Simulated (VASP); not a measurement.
NbRu: space group Cmmm (No. 65), a = 3.242 Å, b = 4.621 Å, c = 4.206 Å, α = 90.00°, β = 90.00°, γ = 90.00°. Origin: coordinates from a relaxation with VASP, VASP Kohn-Sham DFT of a periodic cell, r2SCAN, VASP PAW PBE potentials, recommended. Forms under 0.4 % of the area are left out.

### What shape follows from the Bravais–Friedel–Donnay–Harker rule?

The forms computed, by share of the surface:

```json
{"form": "{001}", "faces": "2", "d (Å)": "4.206", "share of area (%)": "45.0"}
{"form": "{110}", "faces": "4", "d (Å)": "2.654", "share of area (%)": "42.4"}
{"form": "{020}", "faces": "2", "d (Å)": "2.311", "share of area (%)": "12.6"}
```

Widths along a, b and c stand as 1.00 : 0.94 : 0.52.

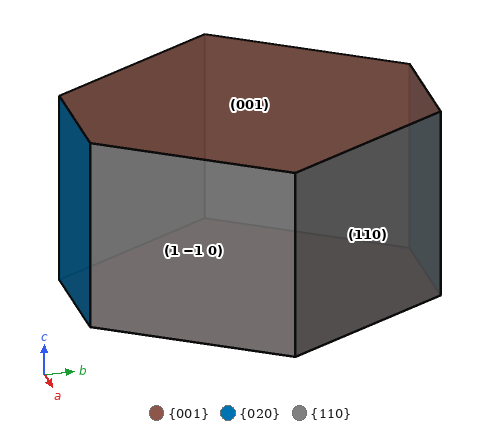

The computed shape, faces indexed. The rule is geometric and ignores bonding and growth conditions.

Run time: the r2SCAN cell relaxation behind this (2 atoms in its input) took 38 min (wall time) on one MPI rank of Intel Xeon Platinum 8375C (Ice Lake). Command: `mpirun -np 1 vasp_std > vasp.out`. The host was shared with other jobs, which can slow a run.
